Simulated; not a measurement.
# 1 layer of MoSe2: band edges up the ladder

Take 1 layer of MoSe2 out of the relaxed bulk and relax. Aim: the gap, band edges and levels at named points of 1 layer of MoSe2.

Computed with an electronic-structure code (DFT PBE+D3(BJ), scalar-relativistic, plane waves, PAW, unless a step's input says otherwise).

That is the level of the relaxation; later steps name their own.

3 further runs of the same task are left out: 3 set aside as unsound or not needed.

**What is known from experiment.**

For the layered 2H phase, a pair-distribution-function refinement of powder at room temperature gives $a = 3.2875$ Å and $c = 12.9255$ Å [6]. Rietveld refinement of commercial platelets gives $a = 3.285 \pm 0.003$ Å, $c = 12.921 \pm 0.003$ Å and a cell volume of $120.8 \pm 0.2$ Å$^3$ [4], in agreement to within about 0.1 %. An earlier experimental $c$ of 12.93 Å is quoted in [5]. Layer spacings read from electron micrographs are coarser: about 0.64 nm in powder [10], 0.65 nm in a nine-layer film on graphite [11] and 6.7 Å in a few-layer film [8], against roughly 6.5 Å from half of $c$. The indirect gap of a bulk crystal at room temperature is $1.137 \pm 0.001$ eV from photoluminescence and $1.16 \pm 0.02$ eV from a Tauc analysis of absorbance, a difference that the source ascribes to a Stokes shift [1]; it is, however, no larger than about one Tauc uncertainty. The direct A transition at K lies at 1.56 eV at 295 K in photoreflectance [3]. Exciton binding and electron–phonon coupling both place this transition below the static single-particle gap at K. Under hydrostatic pressure the A and B transitions rise by $2.3 \pm 0.1$ and $4.0 \pm 0.1$ meV/kbar [5]. Soft-X-ray photoemission at 14 K, with a resolution of roughly 0.1 eV, shows the top valence bands split by 190 meV at H, which the source takes as the spin–orbit splitting, and by 230 meV at K, where interlayer interaction also contributes [7].

Raman shifts of platelets, fitted linearly up to 7 GPa, increase by $1.68 \pm 0.08$ ($E_{1g}$), $1.3 \pm 0.2$ ($E_{2g}^1$) and $2.9 \pm 0.1$ cm$^{-1}$/GPa ($A_{1g}$) [4]. Metallization pressures spread widely. Infrared transmittance of a crystal in KBr gives an extrapolated indirect gap of 0.4 eV at 20.2 GPa and closure near 40 GPa, without a structural transition [2]; resistivity from the same study, in cubic BN, is quoted as showing metallization complete near 40 GPa [10]. Powder becomes metallic at about 26.1 GPa without a pressure medium and 29.4 GPa in helium [10], while an earlier Raman study in NaCl is quoted at about 18 GPa [10]. The criteria differ (gap extrapolation, transport, changes in Raman spectra), as do the stress conditions, and both may contribute to the spread. In core-level photoemission, a powder electrode has Mo $3d_{5/2}$ at 229.1 eV, Mo $3d_{3/2}$ at 232.2 eV and Se $3d_{5/2}$ at 54.6 eV [9]. The resulting Mo–Se $3d_{5/2}$ separation of 174.5 eV, which is free of the energy reference, matches the 174.4 eV of a slightly Se-poor film on sapphire [8]. Muon spin rotation on samples with dilute intrinsic defects finds a local field saturating near 310 mT at low temperature, interpreted as long-range static magnetic order [6]; this is unusual for a compound generally known as non-magnetic, and is no test of a calculation on the defect-free crystal.

Sources

[1] "Raman Scattering with infrared excitation resonant with MoSe$_2$ indirect band gap" (2022, arXiv:2208.02505)
[2] "Pressure induced metallization with absence of structural transition in layered molybdenum diselenide" (2015, doi:10.1038/ncomms8312)
[3] "Photoacoustic and modulated reflectance studies of indirect and direct band gap in van der Waals crystals" (2017, doi:10.1038/s41598-017-15763-1)
[4] "Mn-Intercalated MoSe$_2$ under pressure: electronic structure and vibrational characterization of a dilute magnetic semiconductor" (2019, arXiv:1906.09923)
[5] "Pressure coefficients for direct optical transitions in MoS2, MoSe2, WS2, and WSe2 crystals and semiconductor to metal transitions" (2016, doi:10.1038/srep26663)
[6] "Magnetism in Semiconducting Molybdenum Dichalcogenides" (2017, arXiv:1711.05392)
[7] "k-dependent proximity-induced modulation of spin-orbit interaction in MoSe2 interfaced with amorphous Pb" (2023, arXiv:2310.11317)
[8] "Structural and Electrical Properties of MoTe$_2$ and MoSe$_2$ Grown by Molecular Beam Epitaxy" (2016, arXiv:1603.02656)
[9] "Molybdenum dichalcogenide cathodes for aluminium-ion batteries" (2019, arXiv:1912.10607)
[10] "Pressure-induced metallization in MoSe2 under different pressure conditions" (2019, doi:10.1039/c8ra09441a)
[11] "Molecular beam epitaxial growth of MoSe2 on graphite, CaF2 and graphene" (2014, arXiv:1412.5728)

This is context; the session makes no direct comparison.

### Step 1. Starting point

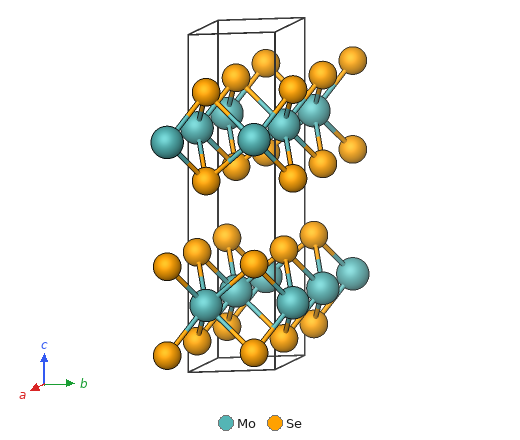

The starting structure, seen slightly off an axis (molybdenum teal, selenium orange). 3×2×1 cells are drawn.

As a file:

```xyz
6
Lattice="3.2771 0.0000 0.0000 -1.6386 2.8381 0.0000 0.0000 0.0000 12.7272" Properties=species:S:1:pos:R:3 pbc="T T T"
Mo    1.6386    0.9460    9.5454
Mo    0.0000    1.8921    3.1818
Se    0.0000    1.8921   11.2194
Se    1.6386    0.9460    4.8558
Se    0.0000    1.8921    7.8714
Se    1.6386    0.9460    1.5078
```

It goes back to an entry of the Materials Project.

It is the result of an earlier relaxation at this level (volume 19.73 Å³/atom; gap on the mesh: 0.85 eV).

### Step 2. The sheet

The sheet was cut and relaxed in an earlier session:

```xyz
3
Lattice="3.2825 0.0000 0.0000 -1.6412 2.8427 0.0000 0.0000 0.0000 32.6960" Properties=species:S:1:pos:R:3 pbc="T T T"
Se    0.0000    1.8951   14.6730
Mo    1.6412    0.9476   16.3480
Se    0.0000    1.8951   18.0229
```

### Step 3. Energy of exfoliation

Sheet less bulk: 109.9 meV/atom, which over the bulk's in-plane cell is 35.4 meV/Å².

### Step 4. Band edges over the whole zone

input.yaml

```yaml
crystal:
  lattice:
    - [3.2824571542, 0.0, 0.0]
    - [-1.6412285771, 2.8426912824, 0.0]
    - [0.0, 0.0, 32.6959659625]
  atoms:
    - { symbol: Se, position: [0.3333333333, 0.6666666667, 0.4487723094] }
    - { symbol: Mo, position: [0.6666666667, 0.3333333333, 0.5] }
    - { symbol: Se, position: [0.3333333333, 0.6666666667, 0.5512276906] }
  periodic: [true, true, false]
basis:
  ecutwfc: 420
kpoints:
  mp_grid: { grid: [9, 9, 1] }
  band_path: { path: [VBM, CBM], npoints: 2 }
hamiltonian:
  xc: pbe
  dispersion: d3bj
scf:
  occupations: { method: gaussian, width: 0.02 }
output:
  forces: true
  stress: true
  eigenvalues: true
```

Started as:

```console
$ dft run input.yaml --threads 4 --pin off --max-ram 10240MiB --backend cpu --events-out ev --progress --plain --runs-dir out
```

The program printed, shortened:

```text
Warning: RAYON_NUM_THREADS=4 ignored (pool sized by the plan → 4); use --threads N
[...]
Pseudopotentials: kind: paw
Pseudopotential: Se, paw, valence charge 16, recommended cutoff 420 eV (normal), Se.paw
Pseudopotential: Mo, paw, valence charge 14, recommended cutoff 420 eV (normal), Mo.paw
Functional definition: PBE
[...]
Crystal: 3 atoms, lattice volume = 305.086 Å³
Basis set: ecut = 420 eV, 6073 PW (Γ), exchange–correlation on 48×48×450 points (8 copies of the dense FFT grid, shifted against one another)
Bands: 28, of which v1, the nominal top of the filled ones, is band 23 counted from 1 (22 counted from 0)
Symmetry: 12 space group operations
Space group: P-6m2 (ITA 187), of the structure as read, at distance tolerance 6.7e-5 Å
k-points: 12 of 81 (time reversal used)
[...]
SCF iter   1: F=—  HF=-15897.253777 eV  |F-HF|=—  |Δ(HF+E_count)|=         —  Δρ=2.22e-3  dr2=4.56e-3  ethr=1.77e-3  ⟨swp⟩=14.8  Hψ=2273  notcnv=0
[...]
SCF iter   7: F=-15897.257080 eV  HF=-15897.257080 eV  |F-HF|=5.18e-8  |Δ(HF+E_count)|=   1.67e-7  Δρ=1.71e-6  dr2=6.29e-9  ethr=2.17e-10  ⟨swp⟩=17.3  Hψ=1948  notcnv=0
[...]
NSCF: frozen V_eff on 7 k-points
NSCF: frozen V_eff on 7 k-points
NSCF: frozen V_eff on 4 k-points
NSCF: frozen V_eff on 4 k-points
NSCF: frozen V_eff on 4 k-points
NSCF: frozen V_eff on 3 k-points
NSCF: frozen V_eff on 1 k-points
NSCF: frozen V_eff on 3 k-points
SCF converged after 7 iterations
Free energy (F): -15897.257080 eV
[...]
E sigma→0 (E₀):  -15897.257080 eV
Fermi energy:    -4.500487 eV
[...]
--- Forces (eV/Å), atoms counted from 1 ---
  atom   1  Se    -0.00000000     0.00000000    -0.00051851
  atom   2  Mo     0.00000000    -0.00000000     0.00000000
  atom   3  Se    -0.00000000     0.00000000     0.00051851
[...]
--- 2D stress c σ (N/m, compression-positive) ---
       -0.006470       0.000000       0.000000
        0.000000      -0.006470       0.000000
        0.000000       0.000000       0.000000
  P = ½ c Tr σ = -0.0065 N/m
--- Band table (eV; the first three rows and the last of 12) ---
[...]
```

Wall time 28 s (4 threads of Intel Xeon at 2.50GHz (Skylake/Cascade Lake), shared host); peak memory 0.63 GiB.

### Step 5. The run at PBE+D3(BJ) on the hybrid's mesh

input.yaml: that of step 4 with these lines changed.

```diff
@@ -14,3 +14,5 @@
   mp_grid: { grid: [9, 9, 1] }
-  band_path: { path: [VBM, CBM], npoints: 2 }
+  band_path:
+    path: [[0.0, 0.0, 0.0], [0.5, 0.0, 0.0], [0.3333333333, 0.3333333333, 0.0]]
+    npoints: 1
 hamiltonian:
@@ -20,2 +22,3 @@
   occupations: { method: gaussian, width: 0.02 }
+  n_extra_bands: 6
 output:
```

Started as:

```console
$ dft run input.yaml --threads 4 --pin off --max-ram 10240MiB --backend cpu --events-out ev --progress --plain --runs-dir out
```

The program printed, shortened:

```text
Warning: RAYON_NUM_THREADS=4 ignored (pool sized by the plan → 4); use --threads N
scf.n_extra_bands = 6 over 23 filled bands (N_el = 46.0): the run solves 29 bands
[...]
[... 4 set-up lines as earlier in the session ...]
[...]
Crystal: 3 atoms, lattice volume = 305.086 Å³
Basis set: ecut = 420 eV, 6073 PW (Γ), exchange–correlation on 48×48×450 points (8 copies of the dense FFT grid, shifted against one another)
Bands: 29, of which v1, the nominal top of the filled ones, is band 23 counted from 1 (22 counted from 0)
[... 2 set-up lines as earlier in the session ...]
k-points: 12 of 81 (time reversal used)
[...]
SCF iter   1: F=—  HF=-15897.253979 eV  |F-HF|=—  |Δ(HF+E_count)|=         —  Δρ=2.23e-3  dr2=4.91e-3  ethr=1.77e-3  ⟨swp⟩=15.8  Hψ=2449  notcnv=0
[...]
SCF iter   7: F=-15897.257080 eV  HF=-15897.257080 eV  |F-HF|=1.28e-7  |Δ(HF+E_count)|=   4.26e-7  Δρ=2.36e-6  dr2=1.33e-8  ethr=2.17e-10  ⟨swp⟩=18.0  Hψ=2038  notcnv=0
[...]
NSCF: frozen V_eff on 3 k-points
SCF converged after 7 iterations
Free energy (F): -15897.257080 eV
[...]
E sigma→0 (E₀):  -15897.257080 eV
Fermi energy:    -4.500717 eV
[...]
--- Forces (eV/Å), atoms counted from 1 ---
  atom   1  Se     0.00000000     0.00000000    -0.00052663
  atom   2  Mo     0.00000000    -0.00000000     0.00000000
  atom   3  Se     0.00000000     0.00000000     0.00052663
[...]
--- 2D stress c σ (N/m, compression-positive) ---
       -0.006417       0.000000       0.000000
       -0.000000      -0.006417       0.000000
        0.000000       0.000000       0.000000
  P = ½ c Tr σ = -0.0064 N/m
--- Band table (eV; the first three rows and the last of 12) ---
[...]
```

Run time: 20 s. Hardware: 4 threads of Intel Xeon at 2.50GHz (Skylake/Cascade Lake), shared host; peak memory 0.63 GiB.

Levels at named points, in eV from the top of the last band filled by count:

| point | band 21 | band 22 | band 23 | band 24 | band 25 | band 26 |
| --- | --- | --- | --- | --- | --- | --- |
| Γ | -1.10 | -1.10 | -0.36 | 2.92 | 2.92 | 3.15 |
| M | -1.97 | -0.73 | -0.60 | 1.97 | 2.36 | 3.56 |
| K | -3.00 | -2.19 | 0.00 | 1.55 | 2.54 | 3.12 |

(Continued in part 2 of 2.)
